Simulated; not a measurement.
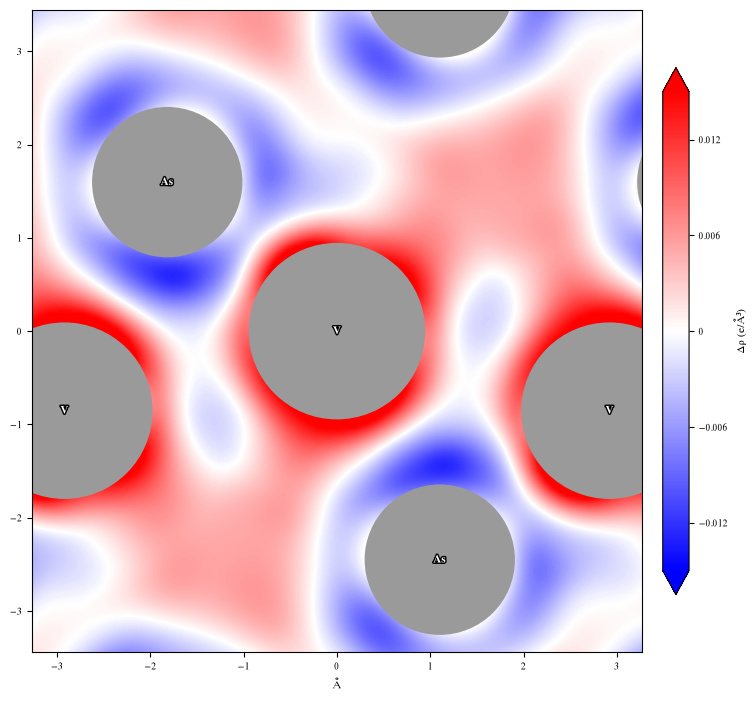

VAs: difference of two self-consistent densities at the same geometry, ρ(PBEsol) − ρ(r2SCAN), on the (010) plane of the conventional cell. Grey discs cover the cores, where the PAW densities can't be compared. Cores are masked to 0.9 Å (V) and 0.8 Å (As).

Space group Pnma; computed without spin polarisation. The cell comes from a database of computed structures, not from a measurement.

Both runs: unnamed code, scalar-relativistic, plane waves and PAW, cutoffs of 420 and 500 eV, same k-points and PAW files (made with PBE).

```xyz
8
Lattice="5.8433 0.0000 0.0000 0.0000 3.3617 0.0000 0.0000 0.0000 6.1883" Properties=species:S:1:pos:R:3 pbc="T T T"
V     0.0313    0.8404    5.0676
V     5.8120    2.5213    1.1207
V     2.8904    2.5213    1.9735
V     2.9529    0.8404    4.2149
As    1.1339    0.8404    2.6174
As    4.7094    2.5213    3.5709
As    1.7877    2.5213    5.7116
As    4.0555    0.8404    0.4767
```

How does the change of level move the electrons?

Against r2SCAN, and outside the masked cores, the largest gain lies at the edge of the masked core of V, and the largest loss, 0.012 e/Å³, lies 1.0 Å from an arsenic nucleus. Bader charges are V +1.04 and As −1.04 e with r2SCAN and V +0.91 and As −0.91 e with PBEsol. At this volume the pressure is 0 GPa with r2SCAN and −4 GPa with PBEsol.

Run times: 100 s (PBEsol) and 3.7 min (base cell), on 2 threads of Arm Neoverse N1, with other jobs on the host.
